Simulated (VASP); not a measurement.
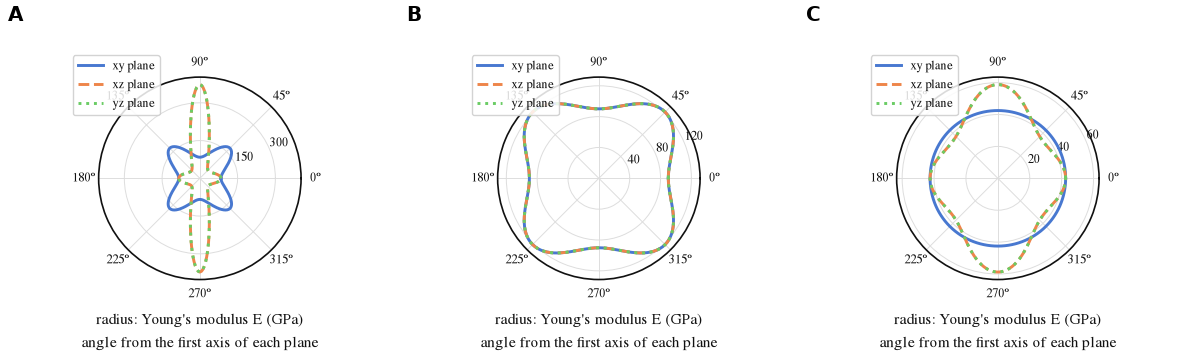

Each panel shows the Young's modulus as a function of direction in the xy, xz and yz planes for one of these solids: CdSe, P6_3mc (No. 186), 28.3 Å³/atom; Ge, Fd-3m (No. 227), 22.8 Å³/atom; LaC₂, I4/mmm (No. 139), 16.5 Å³/atom.

How it was computed, with VASP 6.6.1: plane-wave DFT, no spin polarisation; elastic constants in Voigt order on the axes of the given cell. Level: PBEsol.

Match the panels to the solids.

A is LaC₂ (E along x, y, z: 83.8, 83.8, 372 GPa); B is Ge (E along x, y, z: 90.1, 90.1, 90.1 GPa); C is CdSe (E along x, y, z: 42.5, 42.5, 58.8 GPa).

Time and hardware: 3 timed runs behind this (inputs of 2 to 4 atoms) needed 15 to 72 min of wall time each, on 1 to 4 MPI ranks of various Intel Xeon processors. The hosts were shared with other jobs.
